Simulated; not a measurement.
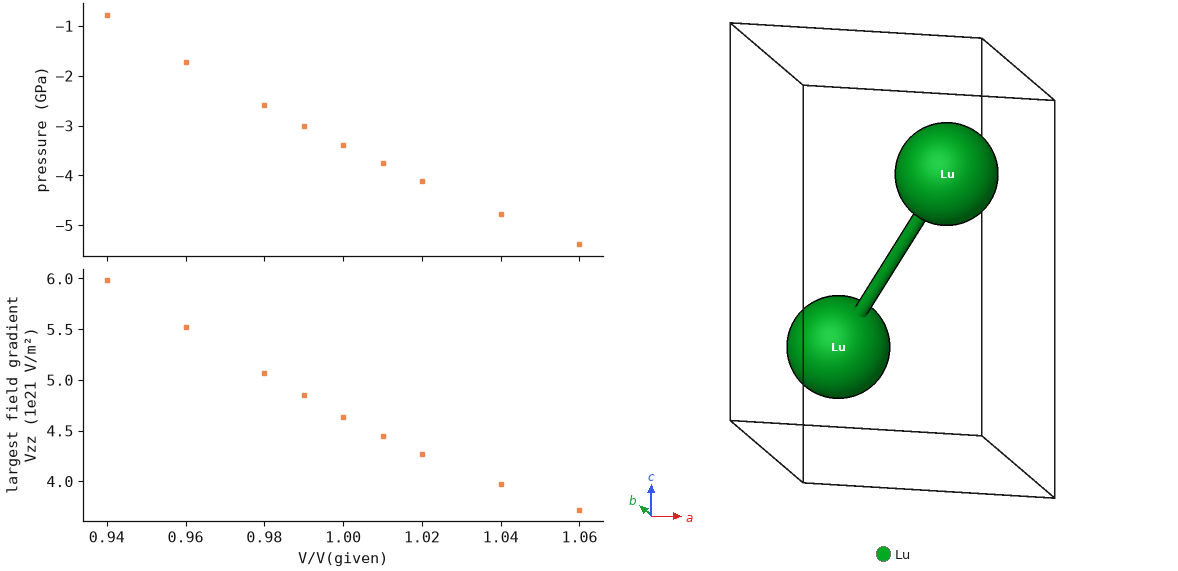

Plotted: pressure and largest field gradient Vzz against V/V(given) for Lu, space group P6_3/mmc (No. 194). The conventional cell is drawn beside the plot.

Cell as given: a = 3.510 Å, b = 3.510 Å, c = 5.567 Å, α = 90.00°, β = 90.00°, γ = 120.00°; 2 atoms.

Computed with an electronic-structure code: periodic Kohn-Sham DFT of a crystal at fixed atoms, scaled to the stated factor times the given cell; pressure positive in compression. Level: PBEsol.

```csv
setting,value
method,frozen-core PAW
relativity,scalar
k mesh,13×13×8
occupations,Fermi–Dirac
smearing width,0.03 eV
wave cutoff,420 eV
PAW set,soft_2
```

V(given) is 29.69 Å³/atom.

**How does the pressure vary with V/V(given)?**

It falls from −0.781 GPa at V/V(given) 0.94 to −5.380 GPa at 1.06.

**What does the largest field gradient Vzz do across the range?**

It falls from 5.982 1e21 V/m² at V/V(given) 0.94 to 3.721 1e21 V/m² at 1.06.

Note: PAW files made with PBE; field gradient without spin-orbit coupling on heavy atoms; no gap: field gradients move with the k mesh; no spin-orbit coupling on heavy atoms; the volumes run don't bracket the minimum of the energy, so any equilibrium value is extrapolated; the atomic fractions, and in a volume scan the shape, are frozen while scaling, which makes layered, chain and framework solids too stiff.

Cost: 9 timed runs behind this (inputs of 2 atoms) took 16 to 31 s of wall time each (median 23 s), on one thread of Arm Neoverse N1 or Arm Neoverse V1. Launch command: `dft run input.yaml --threads 1 --pin off --max-ram 3072MiB --backend cpu --events-out ev --progress --plain --runs-dir out`. The hosts were shared, so the times are rough. The program was a development build.
